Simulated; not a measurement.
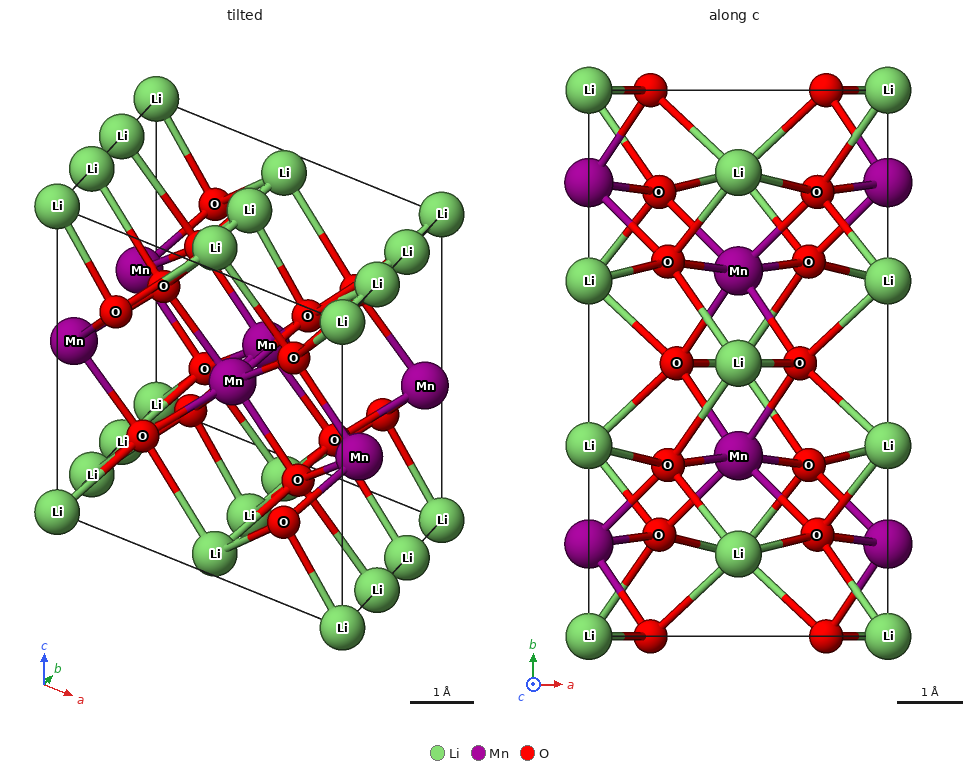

We look at a ball-and-stick model of the crystal slightly off an axis and along the c axis. The conventional unit cell is drawn as a box.

The box has a = 4.920 Å, b = 8.439 Å, c = 4.969 Å, α = 90.00°, β = 110.17°, γ = 90.00°.

Bonding distances used: Li–O up to 2.51 Å, Mn–O up to 2.34 Å (cut-off distances).

> Work out the formula from the picture.

Li₃Mn₂O₆. The cell holds 6 Li, 4 Mn, 12 O, counting shared atoms by their share.

> What kind of lattice is this?

Base-centred monoclinic.

> How is O coordinated?

Each O has three Li and two Mn in a distorted square pyramidal arrangement (about 1.9 to 2.2 Å to Li, 1.9 Å to Mn).

> How do the bonded atoms link up through the crystal?

With all bonds counted the structure is a three-dimensional framework. Leaving out the bonds to Li, what remains is MnO3 layers parallel to (001).

It goes back to a structure based on an entry of the Crystallography Open Database. The geometry comes from a coarse first relaxation with DFT PBE+D3(BJ), scalar-relativistic, plane waves, PAW.

Run time: the PBE+D3(BJ) cell relaxation behind this (11 atoms in its input) took 2.7 min of wall time on 2 threads of Arm Neoverse V1, with a peak memory of 0.64 GiB. The host was shared, so the time is rough. The program was a development build.
